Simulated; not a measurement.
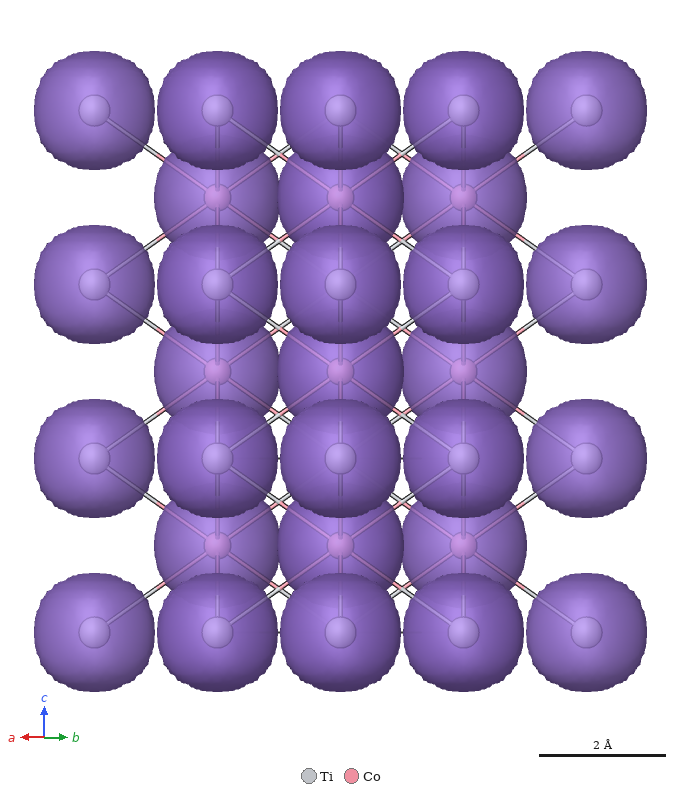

Figure 1: TiCo. Isosurface of the valence charge density (pseudo) at 0.5 e/Å³ (purple), seen along [110]. Sticks mark near contacts.

Space group Pm-3m; a cell that goes back to a database of computed crystals (as listed there, or changed since), not necessarily the ambient phase; computed pressure about 50 GPa in this cell; the program warned that a starting moment wasn't kept; spin-polarised, but the moments vanished.

All numbers below come from DFT PBEsol, scalar-relativistic, plane waves, PAW.

The calculation's input:

```
crystal:
  lattice:
    - [2.7601476342, 0.0, 0.0]
    - [0.0, 2.7601476342, 0.0]
    - [0.0, 0.0, 2.7601476342]
  atoms:
    - { symbol: Ti, position: [0.0, 0.0, 0.0] }
    - { symbol: Co, position: [0.5, 0.5, 0.5], spin: 0.34 }
basis:
  ecutwfc: 420
kpoints:
  mp_grid: { grid: [16, 16, 16] }
hamiltonian:
  xc: pbesol
scf:
  occupations: { method: gaussian, width: 0.1 }
output:
  forces: true
  stress: true
  eigenvalues: true
  populations: true
  write_density: true
  write_potential: true
  elf: true
  volumetric_format: npy
magnetization:
  spin_polarized: true
relax:
  adjacent_minimum: "off"
  f_tol: 0.008
  max_steps: 50
  cell: { stress_tol: 0.08, p_target: 50.0 }
```

Run with:

```sh
dft run input.yaml --threads 1 --pin off --max-ram 2560MiB --backend cpu --events-out ev --progress --plain --runs-dir out
```

Below, planes, directions and counts refer to the conventional cell (a = 2.76 Å, b = 2.76 Å, c = 2.76 Å, α = 90.00°, β = 90.00°, γ = 90.00°).

The fields are those of the relaxed geometry.

> How is the density connected at this value?

At this value the density breaks into separate islands; it holds about 85 % of the electrons treated as valence (semicore included). It bridges none of the near contacts. It is pinched off along the shortest Ti–Co (2.39 Å) contacts. On the grid the lowest density along these lines, outside the cores, is 0.39 e/Å³ (Ti–Co, 2.39 Å).

> Does the calculation give a band gap?

It is gapless in this calculation (a metal or semimetal).

The run behind this (2 atoms in its input) took 34 s (wall time) on one thread of Intel Xeon 6975P-C (Granite Rapids), with a peak memory of 0.48 GiB. The host was shared, so the time is rough. The program was a development build.
